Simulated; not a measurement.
System: ZrAsRu, space group P-62m (No. 189).

Starting cell:
```
CELL_PARAMETERS angstrom
6.60139 0.00000 0.00000
-3.30069 5.71697 0.00000
0.00000 0.00000 3.91891
ATOMIC_POSITIONS crystal
Zr 0.41806 0.41806 0.50000
Zr 0.58194 0.00000 0.50000
Zr 0.00000 0.58194 0.50000
As 0.00000 0.00000 0.50000
As 0.66667 0.33333 0.00000
As 0.33333 0.66667 0.00000
Ru 0.00000 0.24373 0.00000
Ru 0.24373 0.00000 0.00000
Ru 0.75627 0.75627 0.00000
```

Method: volume and cell lengths of one structure relaxed by several density functionals; plane waves with PAW datasets, Γ-centred k mesh. All runs: no spin polarisation.

- occupations: Gaussian
- smearing width: 0.1 eV

The space group named is that of the starting cell.

Predict the volume by functional. The cases: PBE; PBE+D3(BJ); PBEsol.

PBEsol gives 16.067 Å³/atom, PBE+D3(BJ) 16.094 Å³/atom and PBE 16.611 Å³/atom.

| functional | volume (Å³/atom) |
| --- | --- |
| PBE | 16.611 |
| PBE+D3(BJ) | 16.094 |
| PBEsol | 16.067 |

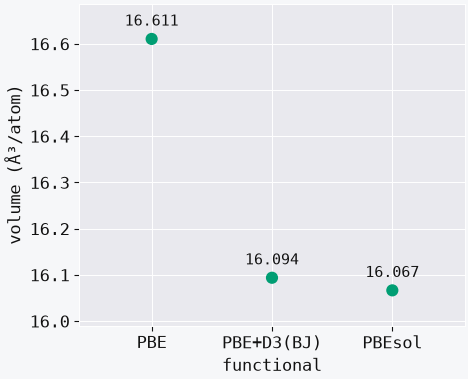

Wall times with 9 atoms in the input, where recorded: PBE cell relaxation, 2.3 min; PBEsol cell relaxation, 2.4 min; PBE+D3(BJ) cell relaxation, 2.4 min. They ran on 2 threads of Arm Neoverse V2. Each time covers all that its run computed. The hosts were shared, so the times are rough. The program was a development build.
